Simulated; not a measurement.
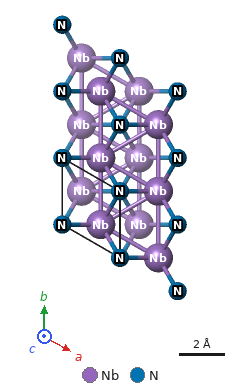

This is the input geometry for a relaxation of a crystal of NbN (set up in P6_3/mmc). The picture is a ball-and-stick view of the cell of the calculation, repeated 2 × 3 × 1 with one cell outlined, seen along the c axis.

Case: relaxed at 5 GPa.

All numbers below come from DFT PBEsol, scalar-relativistic, plane waves, PAW.

Input
```yaml
crystal:
  lattice:
    - [2.9598156642, 0.0, 0.0]
    - [-1.4799078321, 2.5632755557, 0.0]
    - [0.0, 0.0, 5.5053039189]
  atoms:
    - { symbol: Nb, position: [0.3333333333, 0.6666666667, 0.25] }
    - { symbol: Nb, position: [0.6666666667, 0.3333333333, 0.75] }
    - { symbol: "N", position: [0.0, 0.0, 0.0] }
    - { symbol: "N", position: [0.0, 0.0, 0.5] }
basis:
  ecutwfc: 420
kpoints:
  mp_grid: { grid: [18, 18, 8] }
hamiltonian:
  xc: pbesol
scf:
  occupations: { method: fermi_dirac, width: 0.15 }
output:
  forces: true
  stress: true
  eigenvalues: true
relax:
  adjacent_minimum: "off"
  f_tol: 0.001
  max_steps: 60
  cell: { stress_tol: 0.02, p_target: 5.0 }
```

Launched with:
```bash
dft run input.yaml --threads 1 --pin off --max-ram 3072MiB --backend cpu --events-out ev --progress --plain --runs-dir out
```

**What does the optimiser find from here?**

No atom moves by more than 0.005 Å relative to the cell. The volume changes by −1.4 %, with a = b 2.960 → 2.946 Å (−0.5 %), c 5.505 → 5.479 Å (−0.5 %). Among the contacts that change: Nb1–Nb2 3.240 → 3.225 Å, Nb1–Nb1 2.960 → 2.946 Å, Nb1–N3 2.194 → 2.184 Å. The space group stays P6_3/mmc (No. 194). The energy rises by 9.1 meV per cell of the calculation in 4 accepted moves (6 points after the start). With the target pressure of 5 GPa, the enthalpy E + pV changes by −9.3 meV per cell of the calculation. All forces vanish by symmetry, so only the cell relaxes. Pressure: 0.00 GPa at the start and 5.00 GPa at the end. At 2 points the geometry stayed and the basis and grid were re-selected for the new cell (energy shift of 1.4 meV per cell of the calculation at most each time). Cost: 22 s on 1 thread of AMD EPYC 9R45 96-Core Processor (Zen 5), on a shared host, peak memory 0.47 GiB.

Step by step:

```tsv
step	E − E(0), meV/atom	pressure, GPa	volume, Å³/atom	note
0	0.00	0.00	10.442	
1	4.61	7.41	10.229	
2	2.00	5.13	10.292	
3	1.84	4.99	10.296	
4	2.21	4.93	10.296	same geometry, new basis
5	2.26	5.00	10.294	
6	2.27	5.00	10.294	same geometry, new basis
```
